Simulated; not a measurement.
Consider CdSe.

Space group P6_3mc; the calculation finds a residual pressure of about 3 GPa at this fixed cell.

```yaml
crystal:
  lattice:
    - [4.30000, 0.00000, 0.00000]
    - [-2.15000, 3.72391, 0.00000]
    - [0.00000, 0.00000, 7.02000]
  atoms:
    - { symbol: Cd, position: [0.33333, 0.66667, 0.00000] }
    - { symbol: Cd, position: [0.66667, 0.33333, 0.50000] }
    - { symbol: Se, position: [0.33333, 0.66667, 0.38500] }
    - { symbol: Se, position: [0.66667, 0.33333, 0.88500] }
```

Computed with DFT PBE, scalar-relativistic, plane waves, PAW.

**What makes up the frontier states of this crystal?**

It is gapped, with a Kohn–Sham gap of 0.70 eV on the k-point mesh. The top of the valence band: Se 4p (95 %) by Löwdin projection on a minimal orbital set; in space Se about 80 % and Cd about 20 %. The bottom of the conduction band: Cd 5s (70 %) and Se 4s (25 %) by Löwdin projection on a minimal orbital set; in space Se about 50 % and Cd about 50 %. The two measures disagree here: the projection uses a minimal set of atomic orbitals, while the spatial cells share out diffuse density by volume.

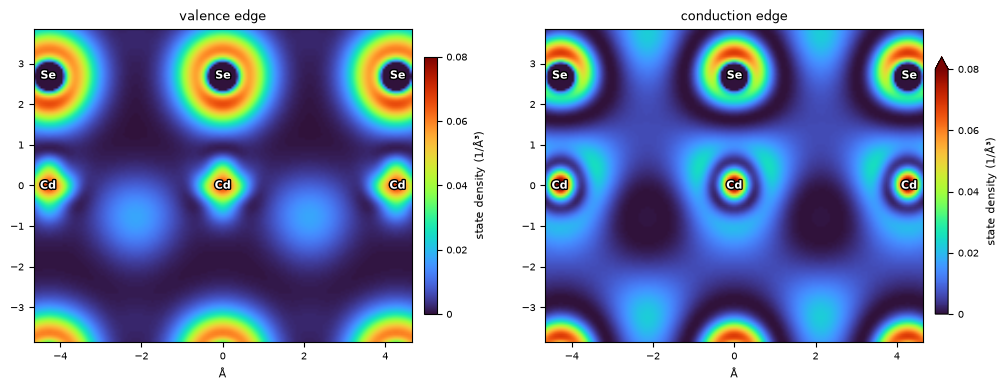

Computed densities of these states (windows −0.6 to 0.0 eV and +0.7 to +1.3 eV about the valence-band maximum) on the (100) plane of the conventional cell.

The plotted fields are those of the smooth pseudo-waves, so they aren't physical inside the PAW spheres.

Time and hardware: of two timed runs behind this (inputs of 4 atoms), the shorter took 22 s of wall time and the longer 80 s, on one thread of Arm Neoverse N1. Launch command: `dft run input.yaml --threads 1 --pin off --max-ram 2560MiB --backend cpu --events-out ev --progress --plain --runs-dir out`. The hosts were shared, and the program was a development build.
